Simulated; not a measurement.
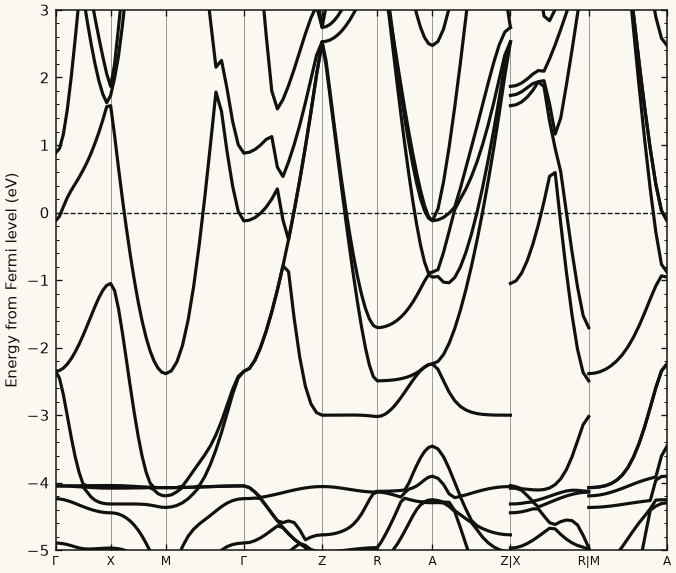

Describe the figure.

Band structure of CuAl2, space group P4/mmm, 3 atoms in the cell (a = 4.105 Å, c = 2.891 Å (tetragonal axes)). Computed with an electronic-structure code: LDA, built-in PAW, no spin polarisation, no spin-orbit coupling, 4×4×5 k mesh, 420 eV cutoff, Fermi-Dirac smearing of 0.05 eV. Energies are counted from the Fermi level.

A metal: 5 bands cross the Fermi level along this path. Bands cross the Fermi level on every line of the path. At Z the nearest levels lie 3.00 eV below and 2.52 eV above the Fermi level.

The k mesh is coarse (spacing up to 0.43 Å⁻¹), so the values aren't converged. The PAW data sets were made with another functional. The cell is at −5 GPa in this functional. The cell comes from a database of computed structures, and whether it is the stable form of this composition wasn't checked.

Cost: the LDA band structure behind this (3 atoms in its input) took 4.3 s of wall time on 2 threads of Intel Xeon at 2.5 GHz (Skylake/Cascade Lake), with a peak memory of 0.34 GiB. The host was shared, so the time is rough. The program was a development build.
